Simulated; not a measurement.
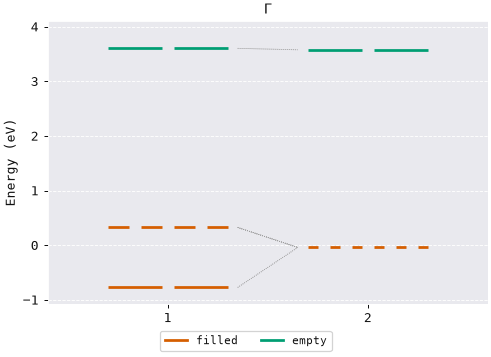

Levels at Γ, each bar one state with spin counted. Zero is the valence top without spin-orbit coupling, and the two sets are aligned on the mean of the six top valence states at Γ.

System: CsCl-type CsI, space group Pm-3m, 2 atoms in the cell; cubic a = 4.567 Å. Run without spin-orbit coupling: LDA, all-electron LAPW, 5×5×5 k mesh, Fermi-Dirac smearing of 0.05 eV. Run with it: LDA, all-electron LAPW, relativistic spinors, 5×5×5 k mesh, Fermi-Dirac smearing of 0.1 eV. Neither carries moments.

Q: Which column includes spin-orbit coupling?

A: Column 1: it splits levels that are degenerate in column 2.

Q: How does spin-orbit coupling split the valence top at Γ?

A: The threefold valence top at Γ (six states with spin) splits into a fourfold level on top and a twofold one 1.10 eV below it, the split-off level.

Q: What happens to the direct gaps?

A: The vertical gap goes from 3.62 to 3.28 eV at Γ. A third of the splitting is 0.37 eV, which accounts for the change at Γ: the fourfold level rises by about that much.

LDA, GGA and most meta-GGA functionals understate gaps.

Wall times with 2 atoms in the input: LDA single point with spin-orbit coupling, 13 s on one thread of Intel Xeon Platinum 8488C (Sapphire Rapids); LDA elastic-constant run, 18 s on one thread of Arm Neoverse V2. This isn't a like-for-like benchmark. The hosts were shared with other jobs. The program was a development build.
